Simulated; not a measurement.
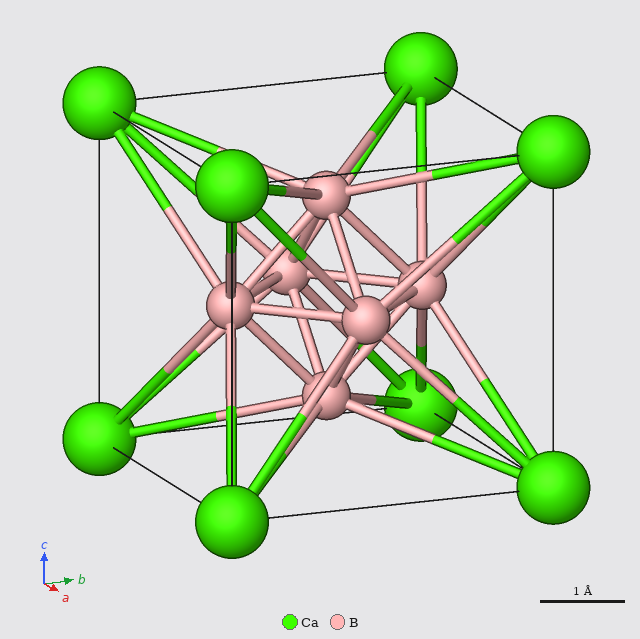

The image is a ball-and-stick drawing of a crystal, viewed slightly off an axis. Lines trace the edges of the conventional unit cell.

Size of the cell: a = 4.145 Å, b = 4.145 Å, c = 4.145 Å, α = 90.00°, β = 90.00°, γ = 90.00°.

Bonds are drawn for B–B up to 1.95 Å, B–Ca up to 3.38 Å (cut-off distances).

### What ratio of elements does the structure have?

CaB6. The cell holds 1 Ca, 6 B, counting shared atoms by their share.

### Identify the space group.

Pm-3m (No. 221), with Ca on 1a and B on 6f.

### Structure type?

CaB₆ type.

### Describe the bonded network.

The bonds build a three-dimensional framework.

The model was built from a structure as deposited in the Crystallography Open Database. The atoms were relaxed in a fixed cell with DFT PBEsol, scalar-relativistic, plane waves, PAW.

Time and hardware: the PBEsol relaxation behind this (7 atoms in its input) took 4.9 s (wall time) on 2 threads of Intel Xeon Platinum 8488C (Sapphire Rapids), with a peak memory of 0.42 GiB. The host was shared, and the program was a development build.
